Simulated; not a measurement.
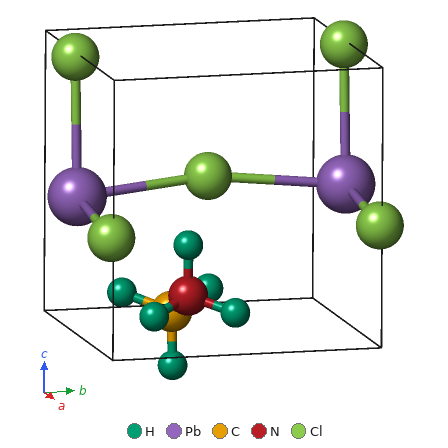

System: H₆PbCNCl₃, space group Pm (No. 6). The picture shows the cell.

Input file:
```
crystal:
  lattice:
    - [5.6384369171, 0.0, 0.0615888403]
    - [0.0, 5.6043289901, 0.0]
    - [0.0602237791, 0.0, 5.7861790402]
  atoms:
    - { symbol: H, position: [0.9197135677, 0.5, 0.76798081] }
    - { symbol: H, position: [0.8070990254, 0.3389870655, 0.0153878503] }
    - { symbol: H, position: [0.8070990254, 0.6610129345, 0.0153878503] }
    - { symbol: H, position: [0.2376813593, 0.3487710602, 1.0050176679] }
    - { symbol: H, position: [0.2376813593, 0.6512289398, 1.0050176679] }
    - { symbol: H, position: [0.1389712393, 0.5, 0.2357011498] }
    - { symbol: Pb, position: [0.4696769549, 0.0, 0.4907023291] }
    - { symbol: C, position: [0.9019570202, 0.5, 0.9572316181] }
    - { symbol: "N", position: [0.1413561988, 0.5, 0.0559071443] }
    - { symbol: Cl, position: [0.432066325, 0.0, 0.9829910727] }
    - { symbol: Cl, position: [0.4177575527, 0.5, 0.5326428108] }
    - { symbol: Cl, position: [0.9672963719, 0.0, 0.4314240288] }
basis:
  ecutwfc: 420
kpoints:
  mp_grid: { grid: [6, 6, 6] }
hamiltonian:
  xc: pbesol
scf:
  occupations: { method: fixed }
output:
  forces: true
  stress: true
  eigenvalues: true
  polarization: {}
elastic:
  mode: relaxed_ion
  stencil: two_point
```

Launched with:
```bash
dft run input.yaml --threads 4 --pin off --max-ram 12288MiB --backend cpu --events-out ev --progress --plain --runs-dir out
```

Method: proper piezoelectric stress tensor of an insulator from Berry phases at small strains, Voigt columns xx yy zz yz xz xy, Cartesian axes of the cell vectors; plane waves with PAW datasets, Γ-centred k mesh. Level: PBEsol, no spin polarisation.

```
         setting    value
     wave cutoff   420 eV
          k mesh    6×6×6
     occupations    fixed
        pressure    0 GPa
            ions  relaxed
strain amplitude    0.002
```

Describe the result: the piezoelectric tensor e in Voigt notation.

The largest component is e33 = 0.393 C/m². Ten components exceed 1 % of the largest: e11 = 0.137, e12 = 0.069, e13 = 0.043, e15 = 0.256, e24 = −0.234, e26 = 0.223, e31 = −0.172, e32 = 0.176, e33 = 0.393, e35 = 0.160 C/m².

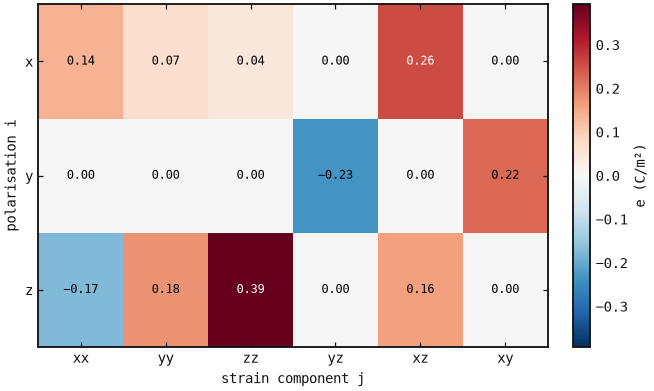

Cost: the PBEsol elastic-constant run behind this (12 atoms in its input) took 29 min of wall time on 4 threads of Arm Neoverse V2, with a peak memory of 1 GiB. The host was shared with other jobs. The program was a development build.
